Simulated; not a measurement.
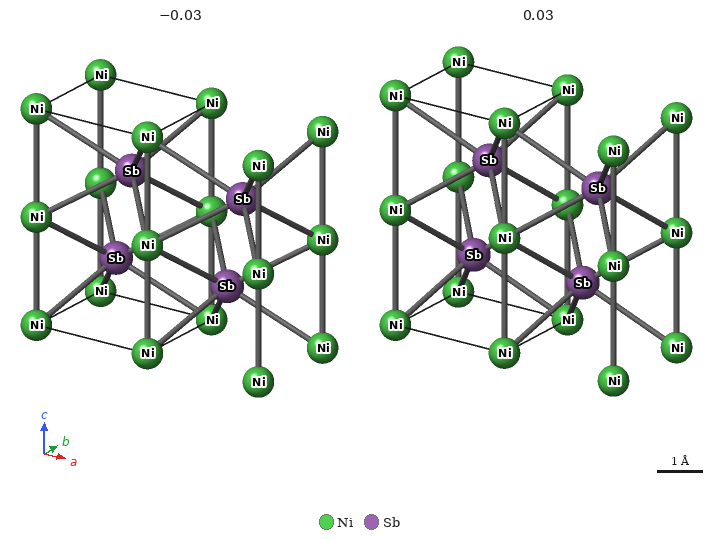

Crystalline NiSb (set up in P6_3/mmc), under uniaxial strain along c (a, b relaxed, atoms fixed by symmetry), with energies (extrapolated to zero smearing) counted from the relaxed crystal, which is the row at zero. The picture shows the first and the last member. Style: ball-and-stick. Shown: the cell of the calculation, repeated 2 × 1 × 1 with one cell outlined, slightly off an axis.

Computed with an electronic-structure code: DFT PBE, scalar-relativistic, plane waves, PAW. Set-up: plane-wave cutoff 420 eV; k-point mesh 18 × 18 × 10; occupations gaussian; smearing width 0.1 eV; no spin polarisation; force threshold 0.008 eV/Å.

```json
{"strain": "−0.03", "energy (meV/atom)": "7.28", "a (Å)": "4.013", "c (Å)": "5.002"}
{"strain": "−0.02", "energy (meV/atom)": "3.30", "a (Å)": "4.000", "c (Å)": "5.054"}
{"strain": "−0.01", "energy (meV/atom)": "?", "a (Å)": "?", "c (Å)": "?"}
{"strain": "0.0", "energy (meV/atom)": "0.00", "a (Å)": "3.976", "c (Å)": "5.157"}
{"strain": "0.01", "energy (meV/atom)": "0.59", "a (Å)": "3.964", "c (Å)": "5.208"}
{"strain": "0.02", "energy (meV/atom)": "2.65", "a (Å)": "3.953", "c (Å)": "5.260"}
{"strain": "0.03", "energy (meV/atom)": "6.08", "a (Å)": "3.942", "c (Å)": "5.312"}
```

### Estimate the missing row from the others, and compare with the calculation.

A parabola through three neighbouring rows (−0.03, −0.02, 0.0) gives, with Lagrange weights, (−0.3333)(7.28) + (1.0000)(3.30) + (0.3333)(0.00) = 0.87 meV/atom. The calculation gives 0.90 meV/atom (a = 3.987 Å, c = 5.105 Å). The estimate is 0.03 meV/atom too low. From the first member to the last: Ni–Ni 2.501 → 2.656 Å.

The whole series:

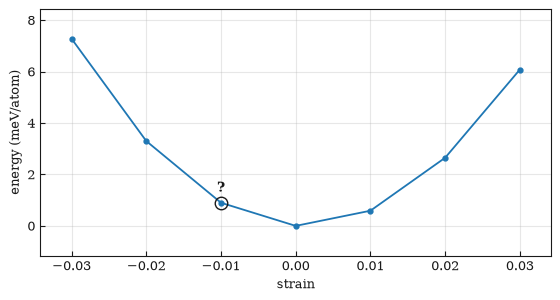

Whether another phase lies lower wasn't checked.

Limits of the set-up: an element that often carries a moment was run without spin polarisation.

Wall times with 4 atoms in the input, where recorded: PBE single point, 24 s; PBE cell relaxation (6 runs), 4.2 to 5 min each. They ran on one thread of Arm Neoverse V2. Launch command: `dft run input.yaml --threads 1 --pin off --max-ram 2560MiB --backend cpu --events-out ev --progress --plain --runs-dir out`. The times give a sense of scale, and aren't a controlled comparison. The hosts were shared with other jobs. The program was a development build.
